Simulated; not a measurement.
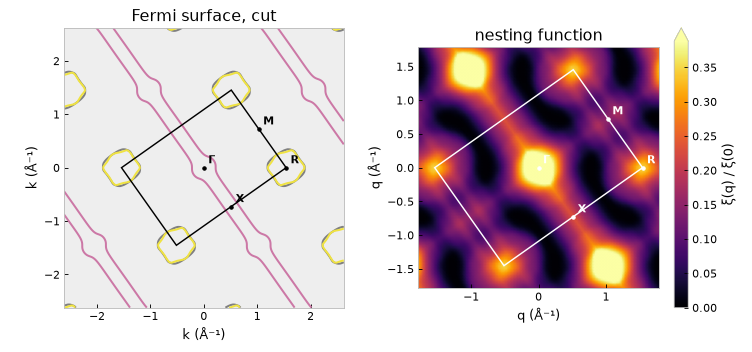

Ni₃Ge in space group Pm-3m: a cut of the Fermi surface and the nesting function ξ(q) = Σ δ(ε_k) δ(ε_k+q) over all sheets (each δ a Gaussian as wide as the level changes between mesh points, at least 0.03 eV; heights depend on it), both in the plane through Γ, R and M.

Method: DFT PBE, scalar-relativistic, plane waves, PAW; levels and slopes on a dense k mesh at the converged density. No spin polarisation. The levels come from a k mesh of 34×34×34 points. The geometry was not relaxed (residual pressure 8 GPa). The cell comes from a database of computed structures, not from a measurement.

Q: Where does the nesting function have its highest maximum apart from q = 0?

A: The highest maximum lies at R, at q = (−0.50, −0.50, −0.50) in units of the primitive reciprocal vectors. It reaches 0.35 of the value at q = 0, against a mean of 0.11. A peak of ξ alone doesn't prove an instability there.

A magnetic state wasn't tried and may lie lower. Necks and pockets thinner than about two mesh steps aren't resolved, so separate pockets may in truth be joined.

Cost: the run behind this (4 atoms in its input) took 89 s (wall time) on one thread of Intel Xeon Platinum 8259CL (Skylake/Cascade Lake). Command: `dft run input.yaml --threads 1 --pin off --max-ram 3072MiB --backend cpu --events-out ev --progress --plain --runs-dir out`. The host was shared, so the time is rough. The program was a development build.
